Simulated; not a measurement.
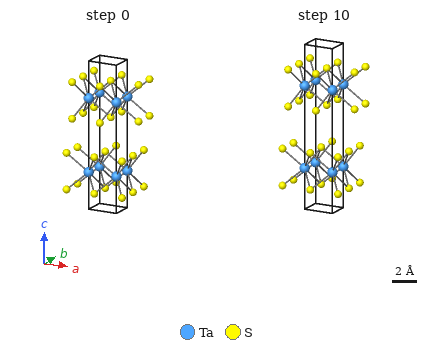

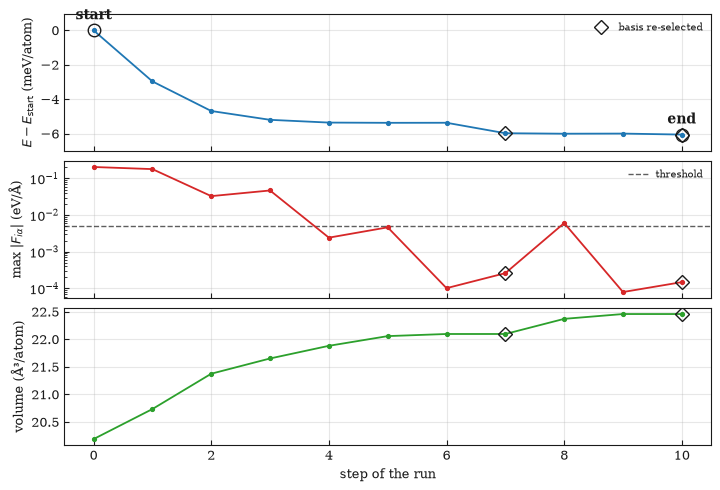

First and last geometry of a relaxation of crystalline TaS₂ (set up in P6_3/mmc), with the history of the run. The picture is a ball-and-stick view of the cell of the calculation, seen slightly off an axis.

The calculation used DFT PBE, scalar-relativistic, plane waves, PAW.

Input
```yaml
crystal:
  lattice:
    - [3.3385202152, 0.0, 0.0]
    - [-1.6692601076, 2.8912433174, 0.0]
    - [0.0, 0.0, 12.55107349]
  atoms:
    - { symbol: Ta, position: [0.0, 0.0, 0.25] }
    - { symbol: Ta, position: [0.0, 0.0, 0.75] }
    - { symbol: S, position: [0.33333333, 0.66666667, 0.12653278] }
    - { symbol: S, position: [0.66666667, 0.33333333, 0.62653278] }
    - { symbol: S, position: [0.66666667, 0.33333333, 0.87346722] }
    - { symbol: S, position: [0.33333333, 0.66666667, 0.37346722] }
basis:
  ecutwfc: 420
kpoints:
  mp_grid: { grid: [12, 12, 4] }
hamiltonian:
  xc: pbe
scf:
  occupations: { method: gaussian, width: 0.1 }
output:
  forces: true
  stress: true
  eigenvalues: true
relax:
  adjacent_minimum: "off"
  f_tol: 0.005
  max_steps: 80
  cell: { stress_tol: 0.05 }
```

Launched with:
```bash
dft run input.yaml --threads 1 --pin off --max-ram 2560MiB --backend cpu --events-out ev --progress --plain --runs-dir out
```

Question: Did the run converge, and what did it change?

Answer: It converged. After 8 accepted moves (10 points after the start) the energy has fallen by 6.0 meV per atom. Largest force component: 0.21 eV/Å at the start, 0.00015 eV/Å at the end. Pressure: 1.45 GPa at the start and 0.01 GPa at the end. At 2 points the geometry stayed and the basis and grid were re-selected for the new cell (energy shift of 0.6 meV per atom at most each time). The largest moves relative to the cell, 0.16 Å, are those of S3, S4, S5 and S6. S6 goes along −c. Ta stays in place. The drawn cell changes as follows: a = b 3.339 → 3.340 Å (+0.1 %), c 12.551 → 13.946 Å (+11.1 %); the volume changes by +11.2 %. Near-neighbour distances that change, for instance: Ta1–S3 2.473 → 2.483 Å. The space group stays P6_3/mmc (No. 194). Cost: 4.2 min on 1 thread of Arm Neoverse N1, with other jobs on the host, peak memory 0.49 GiB.

```csv
step,"E − E(0), meV/atom","largest force component, eV/Å","pressure, GPa","volume, Å³/atom",note
0,0.00,0.2058,1.45,20.191,
1,-2.96,0.1802,-0.11,20.736,
2,-4.68,0.0330,-0.38,21.377,
3,-5.19,0.0471,0.18,21.653,
4,-5.35,0.0024,0.02,21.883,
5,-5.36,0.0047,0.02,22.059,
6,-5.36,0.0001,0.00,22.097,
7,-5.97,0.0003,0.03,22.097,"same geometry, new basis"
8,-6.00,0.0061,0.03,22.372,
9,-5.99,0.0001,0.01,22.459,
10,-6.05,0.0001,0.01,22.459,"same geometry, new basis"
```

Limits of the set-up: without a dispersion correction the spacing of layers or molecules that only dispersion holds together is unreliable.
